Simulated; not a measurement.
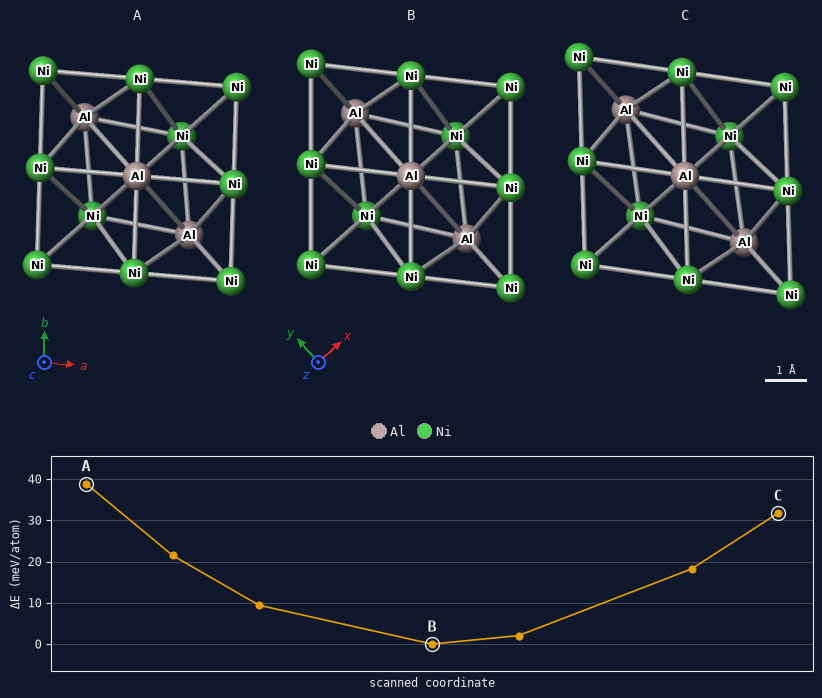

A scan of a crystal of Al$_{3}$Ni$_{5}$ (Cmmm) along one coordinate. x, y and z are the Cartesian axes of the input. Style: ball-and-stick. Shown: the cell of the calculation, along the c axis.

Computed with an electronic-structure code, DFT r2SCAN, scalar-relativistic, plane waves, PAW. (plane-wave cutoff 500 eV; k-point mesh 8 × 8 × 10; occupations gaussian; smearing width 0.15 eV; no spin polarisation). Energies (free energies at the smearing named) are counted from the relaxed crystal.

**What is being scanned?**

The cell is strained along y alone, with the atoms kept at their fractional coordinates. In the frames the strain is −0.06 (A), 0.00 (B), 0.06 (C). The lowest computed point lies at the strain 0.00 (0.0 meV/atom). The distortion keeps the space group Cmmm. At the strain −0.06 the cell of the drawing goes a 4.949 → 4.786 Å, b 4.949 → 4.786 Å, γ 96.6° → 93.1°.

Limits of the set-up: an element that often carries a moment was run without spin polarisation.

Cost: 7 of the runs behind this (r2SCAN single point; inputs of 8 atoms) took 55 to 76 s of wall time each (median 66 s), on 2 threads of Arm Neoverse V2 or Intel Xeon Platinum 8259CL (Skylake/Cascade Lake). The hosts were shared, so the times are rough. The program was a development build.
